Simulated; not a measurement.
Input structure:

Space group Cm (No. 8). a = 8.100 Å, b = 4.677 Å, c = 7.665 Å, α = 90.00°, β = 90.00°, γ = 90.00°
```csv
atom,site,symmetry,x,y,z
Cd,2a,m,0.6667,0.0000,0.0002
Cd,2a,m,0.8333,0.5000,0.5002
Te,2a,m,0.6550,0.0000,0.3792
Te,2a,m,0.8217,0.5000,0.8792
```

Question: What does this file describe?

Answer: Chemical formula CdTe. The lattice is base-centred monoclinic and the space group Cm (No. 8). With Z = 4, the cell contains 4 Cd, 4 Te. The polyhedra are CdTe4 tetrahedra; they share corners. The neighbours of Cd are four Te in a tetrahedral arrangement at 2.77 to 2.94 Å. The neighbours of Te are four Cd in a tetrahedral arrangement at 2.77 to 2.94 Å. The bonds build a three-dimensional framework.

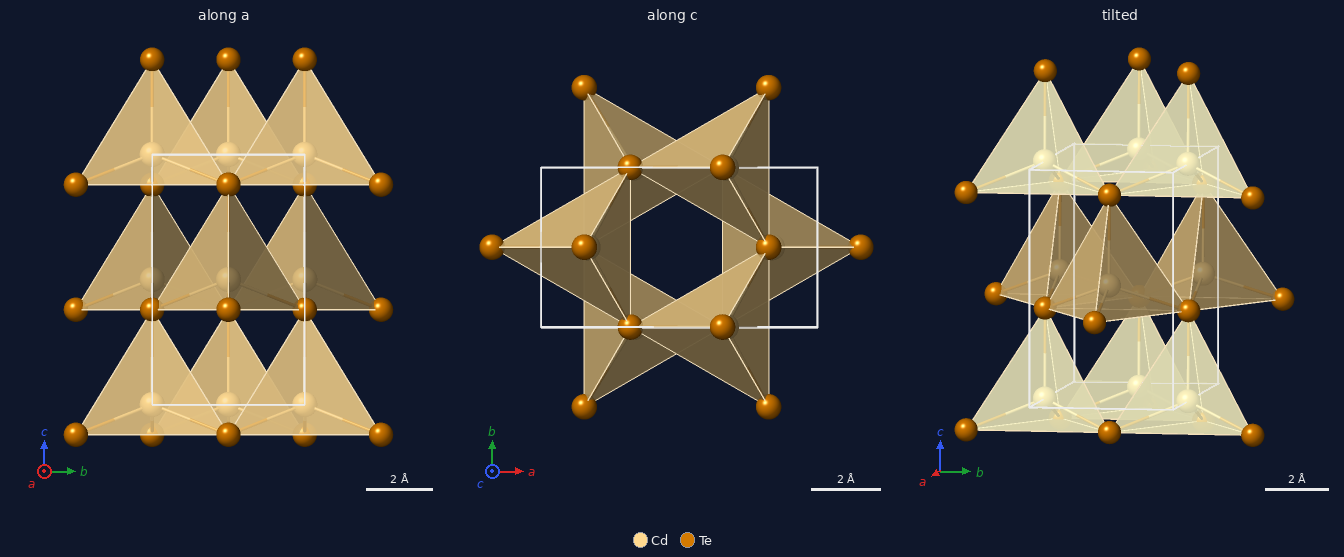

The figure gives a polyhedral picture of the atoms, viewed along the a axis, along the c axis and slightly off an axis. The box is the conventional unit cell; atoms on or close to its faces, edges and corners are drawn wherever they repeat. Some neighbours outside the box are added.

Its origin is a structure listed in the Materials Project. The cell was then strained or its atoms displaced on purpose. The program was used for an electronic-structure calculation on it.

The PBE single point behind this (4 atoms in its input) took 21 s of wall time on one thread of Intel Xeon Platinum 8259CL (Skylake/Cascade Lake), with a peak memory of 0.54 GiB. Command: `dft run input.yaml --threads 1 --pin off --max-ram 2560MiB --backend cpu --events-out ev --progress --plain --runs-dir out`. The host was shared, so the time is rough. The program was a development build.
